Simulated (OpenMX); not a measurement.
**Sc$_{2}$C: 7 runs along one coordinate**

System: Sc$_{2}$C (3 atoms in the cell).
Method: Kohn-Sham DFT of a periodic cell, PBE, OpenMX 2013 PBE set, no spin polarisation (OpenMX 3.8.5).

The 7 runs differ only in the geometry, by an even scaling of the cell at fixed fractional positions. The structure derives from a Materials Project entry.

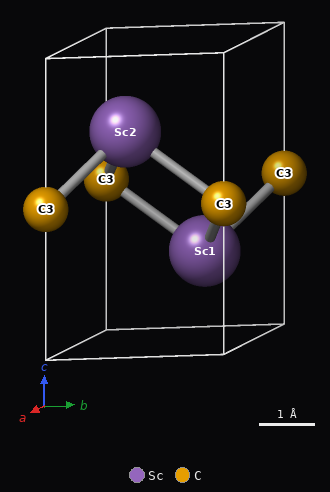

Figure 1. The structure of run 4 (ball-and-stick view of the cell of the calculation, seen slightly off an axis; atoms are numbered from 1 in the order of the input).

**Input of run 4**
```
System.CurrrentDirectory             ./
System.Name                          Sc2C
DATA.PATH                            ./DFT_DATA13
level.of.stdout                      1
level.of.fileout                     0
Species.Number                       2
<Definition.of.Atomic.Species
  Sc  Sc7.0-s3p2d1           Sc_PBE13
  C   C6.0-s2p2d1            C_PBE13
Definition.of.Atomic.Species>

Atoms.Number                         3
Atoms.SpeciesAndCoordinates.Unit     FRAC
<Atoms.SpeciesAndCoordinates
    1  Sc    0.3333333333    0.6666666667    0.2824363300   5.500  5.500
    2  Sc    0.6666666667    0.3333333333    0.7175636700   5.500  5.500
    3  C     0.0000000000    0.0000000000    0.5000000000   2.000  2.000
Atoms.SpeciesAndCoordinates>

Atoms.UnitVectors.Unit               Ang
<Atoms.UnitVectors
     3.3328371529    0.0000000000    0.0000000000
    -1.6664185764    2.8863216411    0.0000000000
     0.0000000000    0.0000000000    5.6498681600
Atoms.UnitVectors>

scf.XcType                           GGA-PBE
scf.SpinPolarization                 off
scf.ElectronicTemperature            580.226
scf.energycutoff                     350.0
scf.maxIter                          100
scf.EigenvalueSolver                 band
scf.Kgrid                            9 9 5
scf.Mixing.Type                      rmm-diisk
scf.Init.Mixing.Weight               0.05
scf.Min.Mixing.Weight                0.001
scf.Max.Mixing.Weight                0.3
scf.Mixing.History                   25
scf.Mixing.StartPulay                8
scf.criterion                        1.0e-8
scf.stress.tensor                    on
MD.Type                              nomd
```

Command:
```bash
openmx Sc2C.dat -nt 1 > Sc2C.std
```

Lattice vectors (Å) and fractional positions of run 4:
```
   3.332837    0.000000    0.000000
  -1.666419    2.886322    0.000000
   0.000000    0.000000    5.649868
Sc  0.333333  0.666667  0.282436
Sc  0.666667  0.333333  0.717564
C   0.000000  0.000000  0.500000
```

Run 2 has the same physical settings and fractional positions; its lattice vectors (Å) are:
```
   3.287793    0.000000    0.000000
  -1.643897    2.847313    0.000000
   0.000000    0.000000    5.573509
```

**Results, with one run withheld**

| run | volume per atom (Å³) | free energy per atom, from the lowest run given (meV) |
| --- | --- | --- |
| 1 | 17.030 | 25.39 |
| 2 | 17.392 | ? |
| 3 | 17.754 | 2.99 |
| 4 | 18.117 | 0.00 |
| 5 | 18.479 | 1.81 |
| 6 | 18.841 | 8.02 |
| 7 | 19.204 | 18.18 |

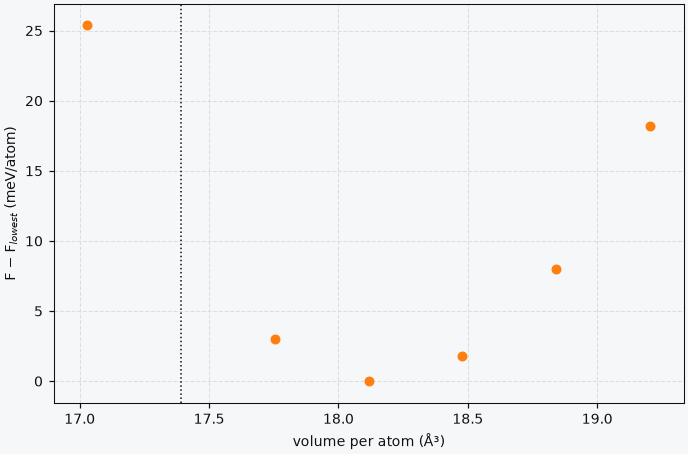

Figure 2. Free energy per atom of the runs given; the dotted line marks run 2.

Estimate the energy of run 2 from the others.

A cubic polynomial in V^(−2/3) (the Birch–Murnaghan form), fitted to the 6 runs given, misses them by at most 0.01 meV per atom. With x = V^(−2/3) − 0.14445 Å⁻², it reads F = 0.036162 − 408.33 x + 6.4153e+05 x² − 3.1355e+05 x³ (meV per atom). At run 2 it gives 11.27 meV per atom, and the run itself gives 11.26. The fit has its minimum at 18.155 Å³ per atom, where V d²F/dV² gives 105 GPa. Cell shape and fractional positions are held, so this is the stiffness under even scaling; the relaxed bulk modulus wasn't computed.

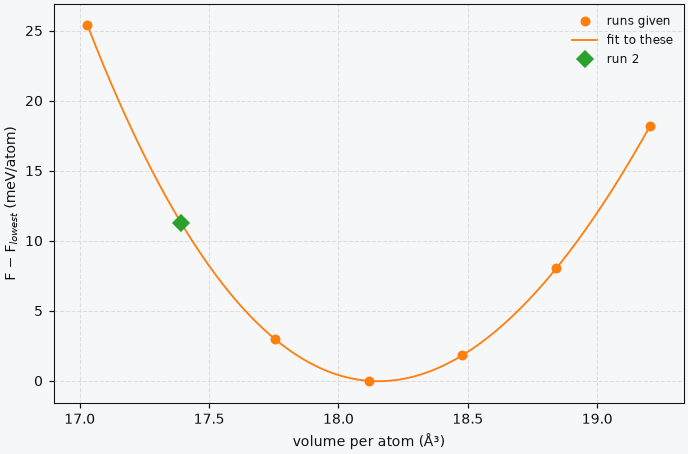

Figure 3. The fit and the withheld run.

**Some lines of the output (run 2)**
```
[...]
  Cell_Volume =    352.099066452066 (Bohr^3)
        Total energy (Hartree) at MD = 1
   kloop=0
   kloop=1
   kloop=202
```

Notes: With a small basis of atomic orbitals these values can differ much from converged plane-wave results.

Time and hardware: 7 timed runs behind this (PBE single point; inputs of 3 atoms) needed 44 to 53 s of wall time each (median 49 s), on one thread of Arm Neoverse V2. The hosts were shared with other jobs, which can slow a run.
